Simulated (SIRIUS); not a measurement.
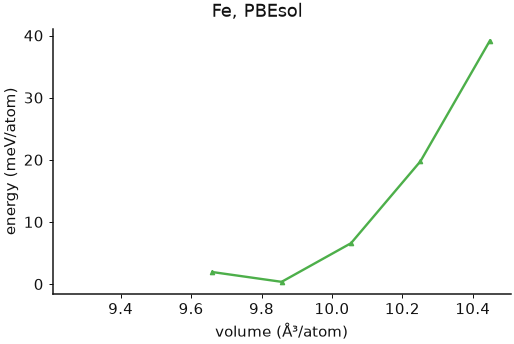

The plot gives the computed energy against volume for Fe, space group P6_3/mmc (No. 194).

The given structure:
```yaml
crystal:
  lattice:
    - [2.43416, 0.00000, 0.00000]
    - [-1.21708, 2.10804, 0.00000]
    - [0.00000, 0.00000, 3.84193]
  atoms:
    - { symbol: Fe, position: [0.66667, 0.33333, 0.75000] }
    - { symbol: Fe, position: [0.33333, 0.66667, 0.25000] }
```

How it was computed, with SIRIUS 7.12.0: plane-wave DFT, collinear spins; energies at scaled volumes of the given cell, shape and fractions fixed, counted from the fit's minimum, third-order Birch-Murnaghan fit. Level: PBEsol, collinear spin.

```tsv
setting	value
k mesh	12×12×7
occupations	Fermi–Dirac
smearing width	0.05 eV
potentials	dojo sr pbesol 0.4.1 standard
wave cutoff	1228 eV
density cutoff	4912 eV
```

The points at volume 9.27 Å³/atom and 9.46 Å³/atom are left out of the plot. What values does the calculation give there?

```tsv
volume (Å³/atom)	energy (meV/atom)
9.27	32.28
9.46	12.25
```

Note: the atomic fractions, and in a volume scan the shape, are frozen while scaling, which makes layered, chain and framework solids too stiff.

The PBEsol equation of state behind this (2 atoms in its input) took 4.8 min (wall time) on 4 threads of AMD EPYC 9R45 (Zen 5). The host was shared with other jobs, which can slow a run.
